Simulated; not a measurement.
**Mg8O9: geometry relaxation (part 2 of 2)**

Continued. System: Mg8O9 (defect cell, 17 atoms in the cell). Method: DFT PBE, scalar-relativistic, plane waves, PAW, PAW set soft_1, spin-polarised; cutoff 420 eV, 2×2×2 k-mesh, Fermi–Dirac smearing of 0.05 eV, collinear spins. The structure derives from an entry of the Crystallography Open Database. It belongs to a series of runs on one base structure; here: start relaxed.

Geometry of the input (Å; fractional positions):
```
0.0000  3.8550  3.8550
3.8550  0.0000  3.8550
3.8550  3.8550  0.0000
Mg 0.0000  0.0000  0.0000
O  0.2500  0.2500  0.2500
Mg 0.0000  -0.0000  0.5000
O  0.2500  0.2500  0.7500
Mg 0.0000  0.5000  -0.0000
O  0.2500  0.7500  0.2500
Mg 0.0000  0.5000  0.5000
O  0.2500  0.7500  0.7500
Mg 0.5000  0.0000  -0.0000
O  0.7500  0.2500  0.2500
Mg 0.5000  -0.0000  0.5000
O  0.7500  0.2500  0.7500
Mg 0.5000  0.5000  -0.0000
O  0.7500  0.7500  0.2500
Mg 0.5000  0.5000  0.5000
O  0.7500  0.7500  0.7500
O  0.1209  0.6403  0.6221
```

Output, continued:
```
  k-point 0 ↑: bands = ["-59.2897", "-59.2725", "-59.2715", "-59.0101", "-58.7208", "-58.7045", "-58.7043", "-58.2991", "-26.2537", "-26.1335", "-26.1335", "-26.1118", "-26.0800", "-26.0796", "-26.0149", "-25.9912", "-25.9905", "-25.8068", "-25.8067", "-25.8062", "-25.6108", "-25.5388", "-25.5388", "-25.5277", "-25.4909", "-25.4908", "-25.4695", "-25.4177", "-25.4176", "-25.0969", "-25.0967", "-25.0890", "-7.6805", "-5.5201", "-4.6514", "-4.6482", "-4.3565", "-4.0779", "-4.0733", "-3.5111", "-3.1889", "5.9394", "5.9422", "5.9986", "6.3594", "7.0966", "7.0985", "8.5714", "8.5815", "9.2560", "9.6773", "10.4659", "10.5325", "10.5361", "10.5793", "10.5807", "11.0812", "11.2987", "11.2990", "11.6732", "11.6811", "11.6812", "12.1383", "12.1384", "12.2911", "12.9831", "14.8130", "14.8362", "20.2515", "21.2130", "21.7546", "21.7557", "22.3770", "22.3840", "22.4064", "25.7832", "25.7869", "26.6057", "27.6268", "27.6313", "27.8195", "28.3065", "28.3098", "28.8111", "29.7973"]
  k-point 1 ↑: bands = ["-59.2841", "-59.2772", "-59.2722", "-59.0101", "-58.7155", "-58.7099", "-58.7044", "-58.2992", "-26.2034", "-26.1252", "-26.1085", "-26.0936", "-26.0657", "-26.0653", "-26.0506", "-26.0410", "-25.9943", "-25.8181", "-25.8005", "-25.7958", "-25.5771", "-25.5234", "-25.5170", "-25.5075", "-25.5041", "-25.5029", "-25.4949", "-25.4845", "-25.4252", "-25.1111", "-25.0991", "-25.0940", "-7.1661", "-5.9019", "-5.0934", "-4.6523", "-4.6266", "-4.3887", "-4.1131", "-3.5865", "-2.2145", "6.1357", "6.9472", "7.0507", "7.0715", "7.4765", "7.4998", "8.1255", "8.7367", "8.9206", "9.1718", "9.4015", "9.6585", "9.8087", "10.4304", "10.4991", "10.6489", "10.7271", "10.8334", "11.3507", "11.5074", "11.6488", "11.8435", "11.8526", "12.0047", "13.4026", "14.2597", "15.3236", "21.9037", "22.4824", "23.0056", "23.6226", "23.6470", "23.7453", "24.1288", "25.8104", "25.9777", "26.0401", "26.3219", "26.5649", "26.8145", "27.0408", "28.1482", "28.8776", "29.3240"]
  k-point 2 ↑: bands = ["-59.2891", "-59.2725", "-59.2715", "-59.0105", "-58.7207", "-58.7046", "-58.7043", "-58.2993", "-26.2194", "-26.1215", "-26.1214", "-26.0882", "-26.0694", "-26.0688", "-26.0134", "-25.9891", "-25.9883", "-25.8500", "-25.8214", "-25.8212", "-25.5991", "-25.5391", "-25.5391", "-25.5340", "-25.4956", "-25.4954", "-25.4710", "-25.4172", "-25.4170", "-25.1161", "-25.1042", "-25.1040", "-7.2966", "-5.7838", "-4.6808", "-4.6585", "-4.6553", "-4.1103", "-4.1058", "-4.0586", "-2.5849", "6.6259", "6.6289", "7.0015", "7.4021", "7.4040", "7.8742", "8.7948", "8.9266", "8.9351", "9.1931", "9.5682", "9.5722", "9.6068", "10.1661", "10.1674", "10.5516", "10.6088", "10.6338", "10.6369", "11.5529", "11.6398", "11.6400", "11.8923", "11.8931", "13.5546", "14.8793", "14.9024", "21.9573", "22.6784", "23.1524", "23.1616", "23.1628", "24.2729", "24.2808", "26.0270", "26.1832", "26.4281", "26.4296", "26.7795", "26.7821", "26.9530", "28.0700", "28.0741", "29.1858"]
  k-point 7 ↓: bands = ["-59.2800", "-59.2757", "-59.2683", "-59.0128", "-58.7161", "-58.7099", "-58.7050", "-58.2964", "-26.1875", "-26.1170", "-26.0998", "-26.0914", "-26.0660", "-26.0628", "-26.0494", "-26.0391", "-25.9890", "-25.8193", "-25.8023", "-25.7975", "-25.5759", "-25.5235", "-25.5175", "-25.5079", "-25.5046", "-25.5020", "-25.4954", "-25.4841", "-25.4254", "-25.1071", "-25.0959", "-25.0878", "-6.3335", "-5.7714", "-4.9073", "-4.6559", "-4.4082", "-4.2486", "-3.5288", "-3.5006", "-1.3490", "6.9408", "7.1376", "7.1917", "7.4488", "7.5538", "7.6111", "8.8343", "8.8521", "8.9781", "9.3747", "9.4053", "9.6683", "9.9528", "10.5523", "10.6152", "10.7186", "10.8467", "10.9239", "11.5817", "11.6366", "11.8011", "12.0807", "12.1950", "12.7157", "14.0299", "15.7002", "16.8796", "21.9546", "22.5525", "23.0907", "23.6570", "23.6642", "23.8217", "24.1829", "25.8651", "26.0117", "26.0563", "26.3770", "26.6514", "26.9163", "27.0928", "28.1752", "28.9053", "29.3745"]
--- Relaxed structure (9 steps of the walk, 8 accepted, 0 SCFs on fresh bases) ---
  F+E_penalty+E_count = -20497.84706149 eV   max|allowed force component| = 2.995e-2 eV/Å
  atoms:
    - { symbol: Mg, position: [-0.00043896536781824107, -0.0049739822904803395, 0.0029232229391416183] }
    - { symbol: O, position: [0.2565414513512641, 0.2461852221353233, 0.24879314449587175] }
    - { symbol: Mg, position: [-0.02247368548490938, 0.06790717193953741, 0.4775747398274289] }
    - { symbol: O, position: [0.2604745406080087, 0.21884028680804127, 0.7605614430125895] }
    - { symbol: Mg, position: [0.002709750533912453, 0.49553519261522083, -0.0006580046739790013] }
    - { symbol: O, position: [0.2768347429538812, 0.7449556463335955, 0.20180329914372463] }
    - { symbol: Mg, position: [0.0026420084401946875, 0.49532992844898993, 0.5027196036955067] }
    - { symbol: O, position: [0.27662817733047296, 0.7449703067906855, 0.7767106294875558] }
    - { symbol: Mg, position: [0.5028545873310224, -0.004928666362949113, 0.002916001954943487] }
    - { symbol: O, position: [0.7488118430610003, 0.24615521000842133, 0.24887394593346568] }
    - { symbol: Mg, position: [0.5028468122887018, -0.004963716288881592, 0.49964286513262435] }
    - { symbol: O, position: [0.7487321551640571, 0.24618486516048205, 0.7566017953208377] }
    - { symbol: Mg, position: [0.5096730983839257, 0.4711344491439472, 0.009750580614418747] }
    - { symbol: O, position: [0.7530648522604706, 0.7410747191056681, 0.2531395562516142] }
    - { symbol: Mg, position: [0.4992888710738171, 0.4955370779621476, 0.5027746834795661] }
    - { symbol: O, position: [0.7017223652729194, 0.7449493333857431, 0.7769196665866841] }
    - { symbol: O, position: [0.10102629479907949, 0.6964390551045083, 0.6010522267980067] }
```

Trajectory as extended XYZ (Å, eV, eV/Å), 6 of the 9 frames kept, from step=1 to step=9:
```
17
Lattice="0.0000 3.8550 3.8550 3.8550 0.0000 3.8550 3.8550 3.8550 0.0000" Properties=species:S:1:pos:R:3:forces:R:3 step=1 energy=-20492.50496
Mg    0.0000    0.0000    0.0000    0.0241   0.0441   0.3379
O     1.9275    1.9275    1.9275    0.0029  -0.0040   0.0118
Mg    1.9275    1.9275    0.0000    4.4662  -4.6779   4.5134
O     3.8550    3.8550    1.9275   -6.4273   6.2319  -6.3816
Mg    1.9275    0.0000    1.9275    2.2840   2.9658  -3.0625
O     3.8550    1.9275    3.8550   -6.6455  -5.6022   5.5677
Mg    3.8550    1.9275    1.9275   -2.5830  -1.9808  -2.5562
O     5.7825    3.8550    3.8550    5.7383   6.6612   5.7497
Mg    0.0000    1.9275    1.9275   -0.0385  -0.3475  -0.0544
O     1.9275    3.8550    3.8550    0.0031  -0.0143   0.0033
Mg    1.9275    3.8550    1.9275    0.3348   0.0246   0.0277
O     3.8550    5.7825    3.8550    0.0113  -0.0039   0.0031
Mg    1.9275    1.9275    3.8550    0.0007   0.0681  -0.0155
O     3.8550    3.8550    5.7825   -0.0079   0.0049  -0.0072
Mg    3.8550    3.8550    3.8550   -2.9751   2.8516   2.2159
O     5.7825    5.7825    5.7825    5.5894  -5.6353  -6.6349
O     4.8667    2.8644    2.9347    0.2228  -0.5871   0.2822
17
Lattice="0.0000 3.8550 3.8550 3.8550 0.0000 3.8550 3.8550 3.8550 0.0000" Properties=species:S:1:pos:R:3:forces:R:3 step=3 energy=-20497.52429
Mg    0.0169   -0.0152   -0.0175   -0.6515   0.6505   0.0001
O     1.9213    1.9343    1.9370   -0.0539   0.0507  -0.1389
Mg    2.0351    1.8186    0.1080    1.2739  -1.2485   1.2683
O     3.7571    3.9524    1.8300   -0.1438   0.1643  -0.1510
Mg    1.9201    0.0294    1.8980    0.0293  -0.1207   0.1315
O     3.7223    1.8575    3.9294   -1.7979  -1.1878   1.1225
Mg    3.8259    1.9347    1.8989    0.1759   0.0274   0.1649
O     5.8584    3.9882    3.9300    1.1186   1.8299   1.1363
Mg    0.0173    1.9455    1.9442   -0.6488   0.0068  -0.6396
O     1.9206    3.8458    3.8482   -0.0508   0.1376  -0.0507
Mg    1.9098    3.8394    1.9442    0.0020   0.6615  -0.6532
O     3.8645    5.7891    3.8489   -0.1389   0.0518  -0.0549
Mg    1.8760    1.9792    3.8034    0.6074  -0.6104   0.6156
O     3.8445    3.8673    5.7717   -0.0332   0.0262  -0.0317
Mg    3.8257    3.8837    3.8474    0.1471  -0.1253   0.0176
O     5.8583    5.7120    5.6497    1.1135  -1.1964  -1.8161
O     4.9528    2.7624    3.0231   -0.9480   0.8819  -0.9200
17
Lattice="0.0000 3.8550 3.8550 3.8550 0.0000 3.8550 3.8550 3.8550 0.0000" Properties=species:S:1:pos:R:3:forces:R:3 step=4 energy=-20497.49559 accepted=F
Mg    0.0134   -0.0123   -0.0158   -0.2213   0.2263   0.1747
O     1.9210    1.9356    1.9387   -0.0769   0.0679  -0.0333
Mg    2.0303    1.8241    0.1032   -0.7232   0.7479  -0.7283
O     3.7474    3.9640    1.8193   -0.3110   0.3118  -0.3053
Mg    1.9648    0.0535    1.8744   -1.1268  -0.9690   0.9735
O     3.7242    1.8318    3.9538   -0.7951  -0.2594   0.2232
Mg    3.8035    1.8885    1.8752    0.9785   1.1865   0.9867
O     5.8812    3.9867    3.9541    0.2259   0.8118   0.2313
Mg    0.0139    1.9448    1.9415   -0.2217  -0.1833  -0.2245
O     1.9208    3.8444    3.8475   -0.0812   0.0355  -0.0684
Mg    1.9122    3.8420    1.9417    0.1748   0.2380  -0.2365
O     3.8660    5.7903    3.8479   -0.0273   0.0731  -0.0696
Mg    1.8903    1.9659    3.8175    0.2953  -0.3065   0.2975
O     3.8551    3.8556    5.7830   -0.0014   0.0039  -0.0028
Mg    3.8038    3.9075    3.8934    0.9611  -0.9658  -1.1498
O     5.8817    5.6860    5.6514    0.2203  -0.2622  -0.8031
O     4.8972    2.8158    2.9678    0.7295  -0.7561   0.7343
17
Lattice="0.0000 3.8550 3.8550 3.8550 0.0000 3.8550 3.8550 3.8550 0.0000" Properties=species:S:1:pos:R:3:forces:R:3 step=6 energy=-20497.82892
Mg   -0.0104    0.0124   -0.0237    0.0378  -0.0372  -0.0388
O     1.9122    1.9440    1.9365   -0.1109   0.1149   0.0875
Mg    2.1066    1.7499    0.1791    0.3094  -0.2927   0.3048
O     3.7669    3.9447    1.8393    0.3954  -0.3992   0.3943
Mg    1.9028    0.0048    1.9241    0.0640   0.0020  -0.0052
O     3.6491    1.8480    3.9374   -0.1699  -0.0260   0.0133
Mg    3.8498    1.9534    1.9223    0.0028  -0.0629  -0.0020
O     5.8645    4.0617    3.9364   -0.0042   0.1405  -0.0014
Mg   -0.0097    1.9523    1.9173    0.0333   0.0498   0.0361
O     1.9121    3.8472    3.8396   -0.1083  -0.0868  -0.1116
Mg    1.9037    3.8675    1.9165   -0.0319  -0.0396   0.0434
O     3.8641    5.7990    3.8396    0.0861   0.1135  -0.1127
Mg    1.8486    2.0071    3.7760    0.1253  -0.1125   0.1227
O     3.8344    3.8777    5.7615   -0.0582   0.0535  -0.0575
Mg    3.8515    3.8598    3.8296    0.0001   0.0019   0.0680
O     5.8657    5.7028    5.5761    0.0040  -0.0194  -0.1627
O     5.0149    2.6920    3.0871   -0.5747   0.5999  -0.5783
17
Lattice="0.0000 3.8550 3.8550 3.8550 0.0000 3.8550 3.8550 3.8550 0.0000" Properties=species:S:1:pos:R:3:forces:R:3 step=7 energy=-20497.84297
Mg   -0.0077    0.0094   -0.0236    0.0024   0.0027   0.1035
O     1.9095    1.9472    1.9394   -0.0079  -0.0021  -0.0698
Mg    2.1012    1.7558    0.1736   -0.1634   0.1581  -0.1623
O     3.7761    3.9351    1.8485   -0.1303   0.1409  -0.1333
Mg    1.9083    0.0069    1.9217    0.0671   0.0966  -0.0969
O     3.6501    1.8439    3.9407    0.0473  -0.0039  -0.0034
Mg    3.8483    1.9485    1.9206   -0.0960  -0.0835  -0.0975
O     5.8673    4.0596    3.9395    0.0021  -0.0323   0.0046
Mg   -0.0073    1.9524    1.9199    0.0005  -0.1053  -0.0007
O     1.9096    3.8444    3.8368   -0.0055   0.0773  -0.0036
Mg    1.9040    3.8645    1.9195    0.1049   0.0018   0.0022
O     3.8670    5.8022    3.8368   -0.0670  -0.0022  -0.0060
Mg    1.8532    2.0028    3.7805    0.0410  -0.0456   0.0415
O     3.8338    3.8779    5.7611   -0.0350   0.0395  -0.0364
Mg    3.8494    3.8618    3.8352   -0.0955   0.0967   0.0723
O     5.8685    5.6989    5.5774   -0.0046  -0.0052   0.0432
O     4.9953    2.7130    3.0672    0.3398  -0.3335   0.3427
17
Lattice="0.0000 3.8550 3.8550 3.8550 0.0000 3.8550 3.8550 3.8550 0.0000" Properties=species:S:1:pos:R:3:forces:R:3 step=9 energy=-20497.84706
Mg   -0.0079    0.0096   -0.0209   -0.0159   0.0158  -0.0158
O     1.9081    1.9481    1.9380    0.0040  -0.0005  -0.0020
Mg    2.1028    1.7544    0.1751   -0.0181   0.0166  -0.0198
O     3.7756    3.9361    1.8478   -0.0065   0.0042  -0.0059
Mg    1.9078    0.0079    1.9207    0.0300   0.0031  -0.0042
O     3.6498    1.8452    3.9390    0.0047  -0.0185   0.0175
Mg    3.8475    1.9482    1.9197   -0.0039  -0.0295  -0.0041
O     5.8661    4.0606    3.9383    0.0164  -0.0099   0.0170
Mg   -0.0078    1.9497    1.9195   -0.0161   0.0144  -0.0165
O     1.9083    3.8461    3.8356    0.0039   0.0016   0.0029
Mg    1.9070    3.8646    1.9193   -0.0167   0.0161  -0.0166
O     3.8657    5.8031    3.8354   -0.0020  -0.0007   0.0033
Mg    1.8538    2.0024    3.7810   -0.0038   0.0036  -0.0031
O     3.8327    3.8789    5.7599   -0.0059   0.0044  -0.0058
Mg    3.8485    3.8630    3.8351   -0.0052   0.0042   0.0293
O     5.8668    5.7002    5.5769    0.0156  -0.0171   0.0077
O     5.0018    2.7065    3.0742    0.0196  -0.0078   0.0161
```

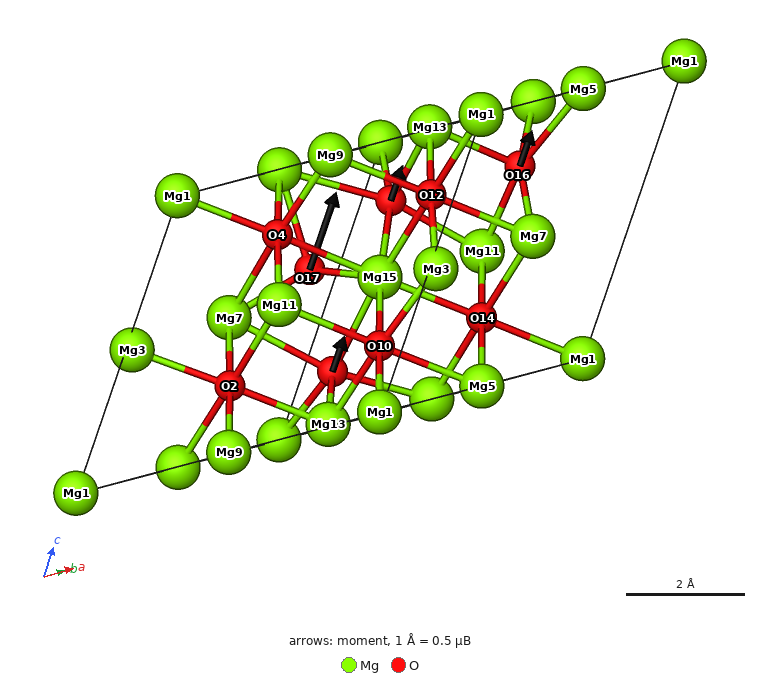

Magnetic moments of the sites as black arrows (ball-and-stick view of the cell of the calculation, seen at an oblique angle; atoms are numbered from 1 in the order of the input); small moments hardly show. The run is collinear, so the axis drawn is arbitrary. Site moments: O17 (0.72 μB); O6, O8, O16 (0.33 μB). They are counted near the atoms and needn't add up to the moment of the cell.

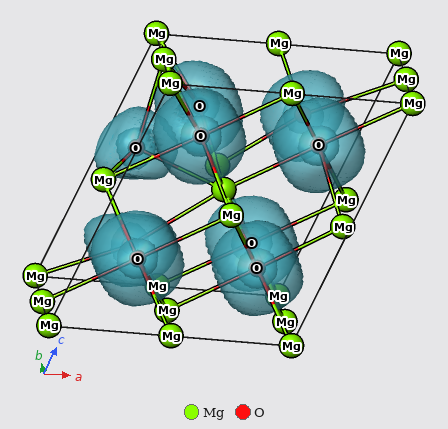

Isosurface of the ELF at 0.7 (cyan), seen at an oblique angle. Only the valence region is drawn (cores and ρ < 0.01 e/Å³ removed). Sticks mark near contacts. The outline is the calculation cell. Values along some short contacts: Mg–O (1.65 Å): the ELF is about 0.50 at the midpoint. Mg–O (1.78 Å): the ELF is about 0.35 at the midpoint. In a PAW calculation such maps are meaningful between the atoms, not at the nuclei.

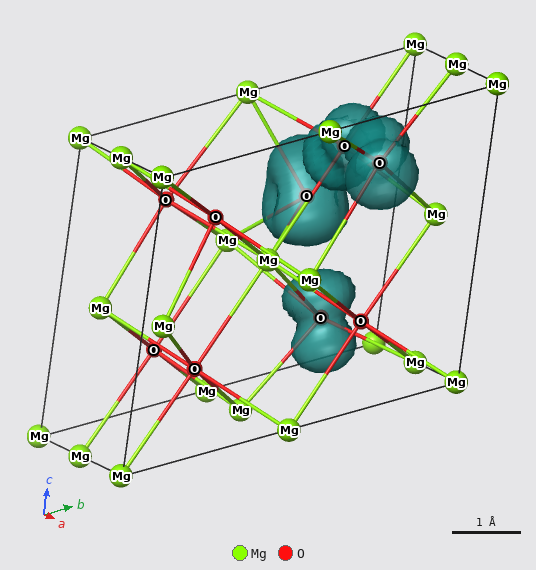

Isosurfaces of the magnetisation density (up minus down) at +0.1 (teal) and −0.1 e/Å³ (pink), seen slightly off an axis. Sticks mark near contacts. The outline is the calculation cell. The cell of the calculation (17 atoms) carries 2.0 μB net. Only one sign reaches the isovalue.

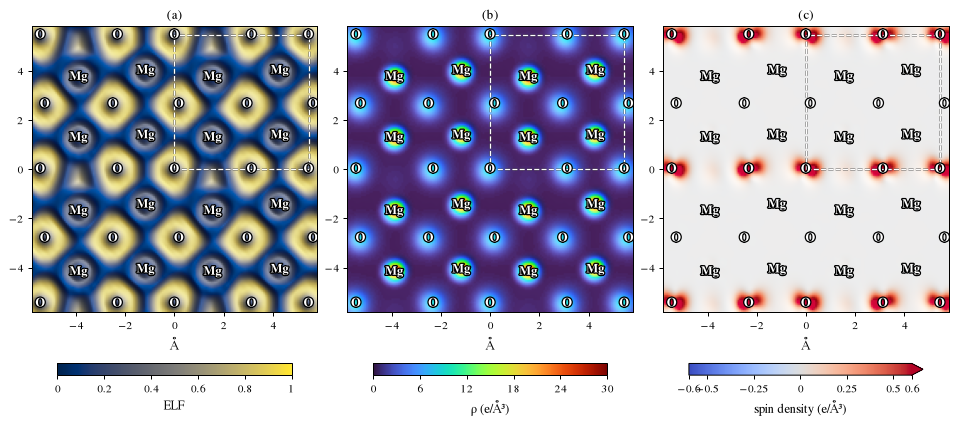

(a) ELF; (b) valence charge density (pseudo); (c) spin density (up minus down) on the (110) plane of the calculation cell. Mg–O (1.78 Å): ρ is about 0.68 e/Å³ halfway; the ELF is about 0.35 at the midpoint. Mg–O (1.85 Å): the density is about 0.57 e/Å³ at the midpoint; the ELF is about 0.35 at the midpoint. Mg–O (1.92 Å): ρ at the midpoint is about 0.5 e/Å³; the ELF is about 0.35 at the midpoint. Away from the nuclei the density in this plane falls to 0.13 e/Å³ at its lowest. The cell of the calculation (17 atoms) carries 2.0 μB net.

Summary:

| quantity | value |
| --- | --- |
| outcome | converged |
| electrons treated | 134 |
| free energy | −20497.8471 eV |
| Fermi energy | 15.542 eV |
| net moment of the cell | 1.97 μB |
| integrated absolute moment | 2.03 μB |
| final volume | 114.58 Å³ |
| largest force (length of the vector) at the end | 0.032 eV/Å |
| wall time | 86 s |
| peak memory | 0.46 GiB |

Notes:

The k-point mesh may be coarse for a cell of this size, so the results may not be converged.

Hardware: one thread of Arm Neoverse V1. The host was shared, and the program was a development build.
